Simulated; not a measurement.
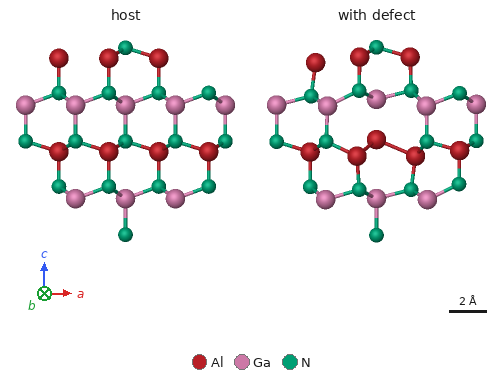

Left: perfect AlGaN₂. Right: the same region with one point defect, after relaxing the atoms in a supercell of 36 sites. A ball-and-stick model of the atoms within 6.0 Å of one point, in a slice 5.0 Å thick across the line of sight, seen along the b axis.

Theory: DFT PBE, scalar-relativistic, plane waves, PAW. Settings: plane-wave cutoff 420 eV; k-point mesh 2 × 2 × 2; occupations gaussian; smearing width 0.01 eV; no spin polarisation. The cell is small and the k-mesh coarse, so the numbers are rough. The axes drawn are those of the host's conventional cell.

### Which defect is it?

A nitrogen atom is replaced by aluminium.

The charge state of the cell is 0.

### What does the relaxation do around it?

In the host the N atom has 3 Al at 1.92 Å, 1 Ga at 1.98 Å; the Al atom ends with 1 Ga at 2.22 Å, 3 Al at 2.33 Å. Of the host's atoms, an aluminium atom moves furthest from its site, by 0.39 Å. The Al atom itself moves 0.11 Å from where it was put. Relaxing the atoms from the host's sites lowers the energy by 6.62 eV. At a tolerance of 0.02 Å the relaxed supercell has space group R3m.

Wall-clock times with 36 atoms in the input, where recorded: PBE single point, 3.7 s on 4 threads of Intel Xeon 6975P-C (Granite Rapids); PBE relaxation, 78 s on 4 threads of Arm Neoverse N1. Each time covers all that its run computed. The machines were shared with other jobs. The program was a development build.
